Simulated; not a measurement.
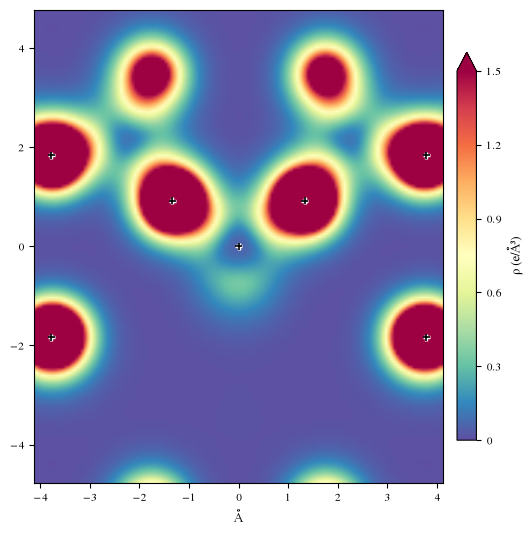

The valence charge density (pseudo) on a plane through atoms (crosses mark nuclei in the plane).

Computed with an electronic-structure code, DFT PBE, scalar-relativistic, plane waves, PAW.

Candidates:
A. SiO2, a = 7.57 Å, b = 7.57 Å, c = 8.84 Å, α = 90.00°, β = 90.00°, γ = 95.14°. Space group P6₂22; a cell that goes back to a database of computed crystals (as listed there, or changed since), not necessarily the ambient phase.
B. Si9CO18 (cell charge +2, with a compensating background) (cell with a defect), a = 7.45 Å, b = 7.45 Å, c = 7.45 Å, α = 71.35°, β = 71.35°, γ = 71.35°. 
C. Si12HO24 (cell with a defect), a = 7.57 Å, b = 7.57 Å, c = 8.84 Å, α = 90.00°, β = 90.00°, γ = 95.14°. Spin-polarised.

Question: Which candidate gave the map?

Answer: Candidate A: SiO2 on the (100) plane of the calculation cell, which holds Si and O. Si–O (1.62 Å): the density is about 1.2 e/Å³ at the midpoint.

Wall times: PBE single point (36 atoms), 6.1 s; PBE relaxation (2 runs, 28 to 37 atoms), 2.2 to 2.5 min each. They ran on 4 threads of Arm Neoverse V1. Each time covers all that its run computed. The hosts were shared, so the times are rough. The program was a development build.
